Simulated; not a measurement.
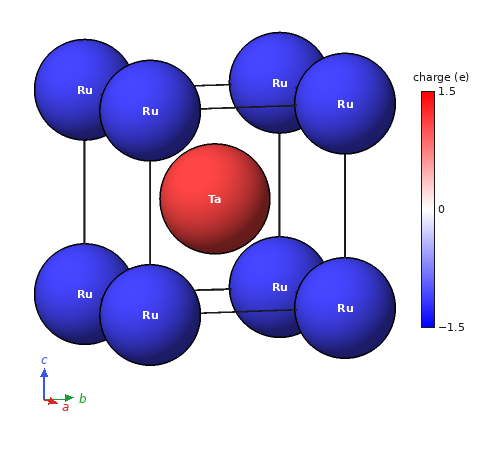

Spheres-only representation of a periodic structure, projected slightly off an axis. One simulation cell is outlined, and atoms on its boundary appear in each equivalent place. The atoms of this TaRu cell are coloured by their Bader charge.

Theory: DFT PBE, scalar-relativistic, plane waves, PAW. Numerical settings: an energy cutoff of 420 eV, k-mesh 14×14×14, Gaussian smearing of 0.1 eV, no spin polarisation.

Give the charges by element.

Most positive: Ta; most negative: Ru. Charges: about Ta +1.1 e; Ru -1.1 e.

The model was built from a structure as deposited in the Crystallography Open Database. Earlier steps of the study may have refined or changed the cell and positions. The program was used for an electronic-structure calculation on it.

A run of the PBE single point behind this (2 atoms in its input) took 29 s of wall time on one thread of Arm Neoverse V1, with a peak memory of 0.37 GiB. The host was shared, so the time is rough. The program was a development build.
